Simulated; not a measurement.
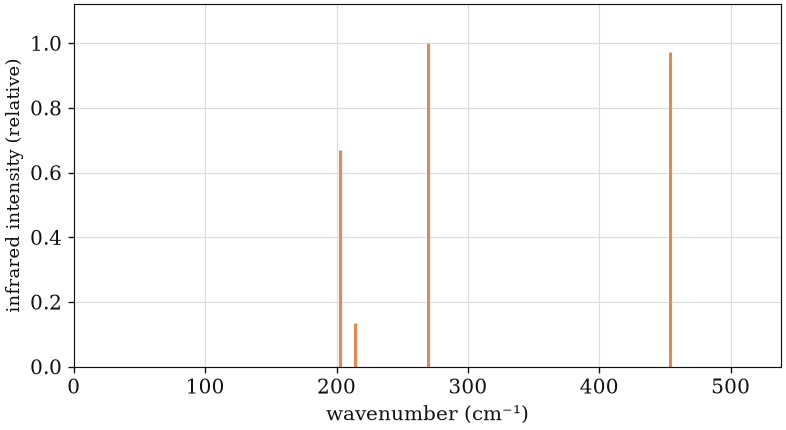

The plot gives the computed infrared spectrum of the zone-centre phonons for HfO₂, space group P4_2/mnm (No. 136). The spectrum is scaled to its strongest line. These are zero-field (TO) frequencies; inactive modes don't show.

Starting cell:
```cif
data_structure
_symmetry_space_group_name_H-M 'P 1'
_symmetry_Int_Tables_number 1
_cell_length_a 4.8303
_cell_length_b 4.8303
_cell_length_c 3.2097
_cell_angle_alpha 90.000
_cell_angle_beta 90.000
_cell_angle_gamma 90.000
_cell_volume 74.89
loop_
_atom_site_label
_atom_site_type_symbol
_atom_site_fract_x
_atom_site_fract_y
_atom_site_fract_z
_atom_site_occupancy
Hf1 Hf 0.00000 0.00000 0.00000 1
Hf2 Hf 0.50000 0.50000 0.50000 1
O1 O 0.19497 0.80503 0.50000 1
O2 O 0.30503 0.30503 0.00000 1
O3 O 0.69497 0.69497 0.00000 1
O4 O 0.80503 0.19497 0.50000 1
```

Method: perturbation theory at the zone centre of a relaxed insulator, optical modes (intensities summed over a level), dielectric tensors and Born charges, a negative frequency is imaginary, spin-unpolarised plane waves. Level: PBEsol.

- periodic directions: 3
- potentials: PAW
- wave cutoff: 420 eV
- k mesh: 4×4×6

Which are the strongest infrared lines?

Answer. The strongest infrared line is at 269.9 cm⁻¹, followed by 454.1 (97 % of it), 202.6 (67 % of it) and 214.2 (13 % of it).

Note: response not fully shown to be converged on the k mesh.

Run time: the PBEsol phonon run behind this took 55 s of wall time on 4 threads of Arm Neoverse V2, with a peak memory of 1.1 GiB. Command: `dft run input.yaml --threads 4 --pin off --max-ram 5529MiB --backend cpu --events-out ev --progress --plain --runs-dir out`. The host was shared with other jobs. The program was a development build.
